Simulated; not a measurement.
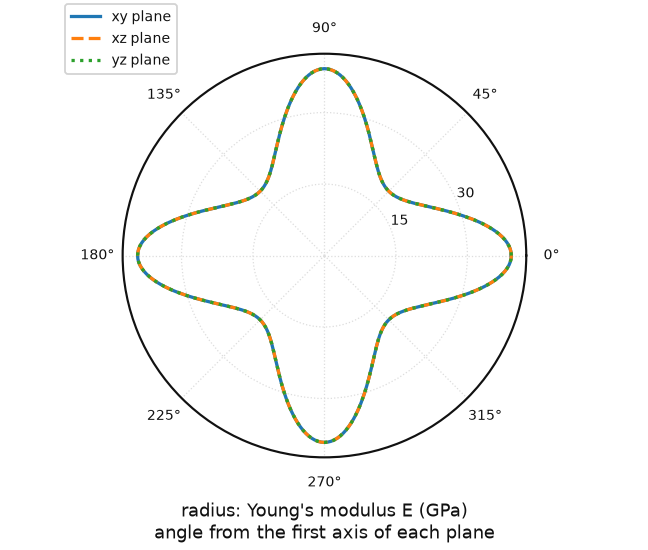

**Figure.** Young's modulus as a function of direction in the xy, xz and yz planes for RbCl, space group Pm-3m (No. 221).

Over all directions E runs from 16.3 to 39.2 GPa, a ratio of 2.4. E is 39.2 GPa along x, y and z alike, and 16.3 GPa along the body diagonal x + y + z. The Hill averages are K = 16.5 GPa and G = 9.5 GPa; K/G = 1.74.

How it was computed, with an electronic-structure code: plane-wave DFT, spinors without magnetism; elastic constants in Voigt order on the axes of the given cell. Level: PBEsol, spin-orbit coupling, no spin polarisation.

k mesh 4×4×4; occupations fixed; potentials built-in PAW; wave cutoff 420 eV; density cutoff 1680 eV; program settings xc grid level 2, xc grid task forces.

The given structure:
```xyz
2
Lattice="3.9360 0.0000 0.0000 0.0000 3.9360 0.0000 0.0000 0.0000 3.9360" Properties=species:S:1:pos:R:3 pbc="T T T"
Rb    0.0000    0.0000    0.0000
Cl    1.9680    1.9680    1.9680
```

Run time: the PBEsol elastic-constant run with spin-orbit coupling behind this (2 atoms in its input) took 8.1 s (wall time) on 2 threads of Arm Neoverse V2, with a peak memory of 0.41 GiB. The host was shared with other jobs. The program was a development build.
